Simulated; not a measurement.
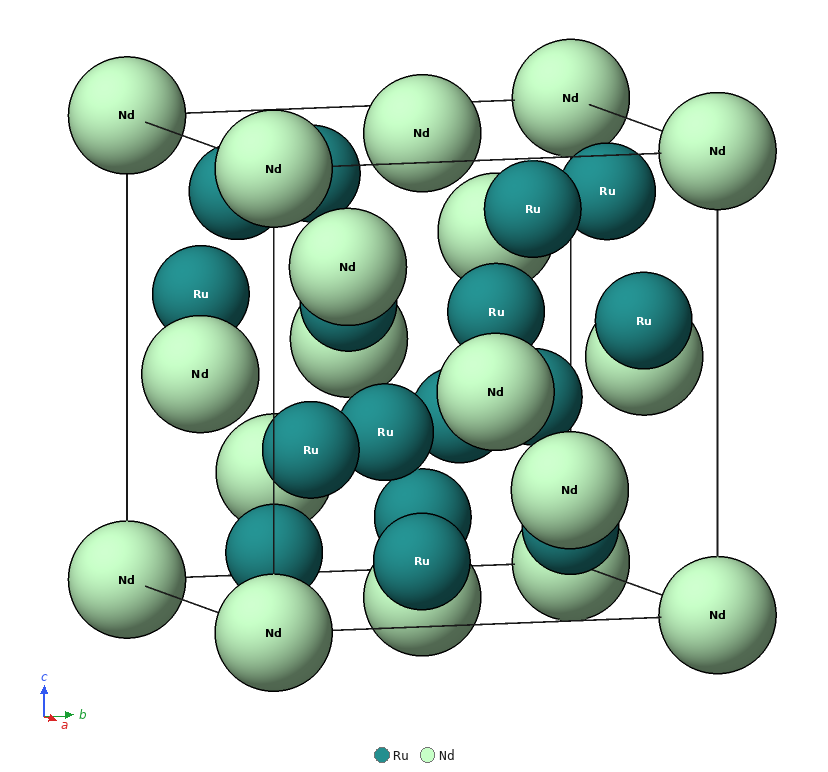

An orthographic spheres-only view of the structure, slightly off an axis. The frame is the conventional unit cell; atoms at its boundary are shown with their periodic copies.

Notes on the structure:

The solid is NdRu$_{2}$. It belongs to space group Fd-3m (No. 227) and has a face-centred cubic lattice. Its structure type: cubic Laves phase (C15, MgCu₂ type). Counting shared atoms by their share gives 8 Nd, 16 Ru, or 24 atoms. Each Ru atom is coordinated by six Ru and six Nd. Nd is coordinated by twelve Ru and four Nd.

The model is a structure as deposited in the Crystallography Open Database, scaled to 96.3 % of the listed volume; its atoms and cell weren't optimised. The program was used for an electronic-structure calculation on it.

At this level of theory the cell isn't at rest (compressed, at 5 GPa), so its distances can differ from those at equilibrium, the more so the softer the solid.

Timing: the run behind this (6 atoms in its input) needed 3.1 min (wall time) on one thread (processor not recorded). The program was a development build.
